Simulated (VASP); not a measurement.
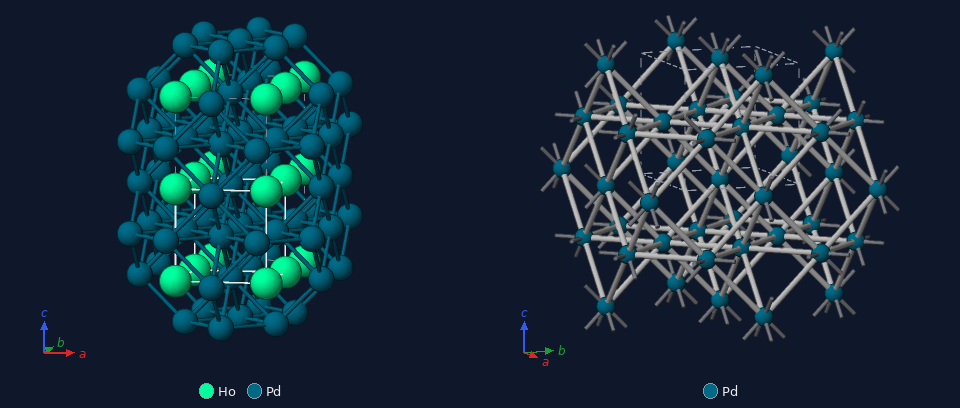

Left: the structure. Right: its underlying net. Nodes are coloured by element. Edges to nodes outside the piece are drawn as stubs.

HoPd3 (space group Pm-3m, No. 221): an entry of the Crystallography Open Database, as set up for an electronic-structure calculation.

Bonds are taken as Pd–Pd below 3.2 Å; Ho is left out of the net, as the electropositive filling of the structure. The graph is simplified in the usual way: terminal and isolated atoms are pruned, two-connected atoms become edges.

The result is a uninodal 8-connected, three-periodic net: Pd is an 8-connected node. It is the reo net, known from the oxygen array of ReO3. It is a single net, without interpenetration.

| node | links | point symbol | coordination sequence |
| --- | --- | --- | --- |
| Pd | 8 | 3⁸·4⁸·5⁸·6⁴ | 8 30 68 126 180 286 348 510 572 798 |

The PBE single point behind this (4 atoms in its input) took 4.5 min of wall time on one MPI rank of Intel Xeon 6975P-C (Granite Rapids). Launch command: `mpirun -np 1 vasp_std > vasp.out`. The host was shared with other jobs.
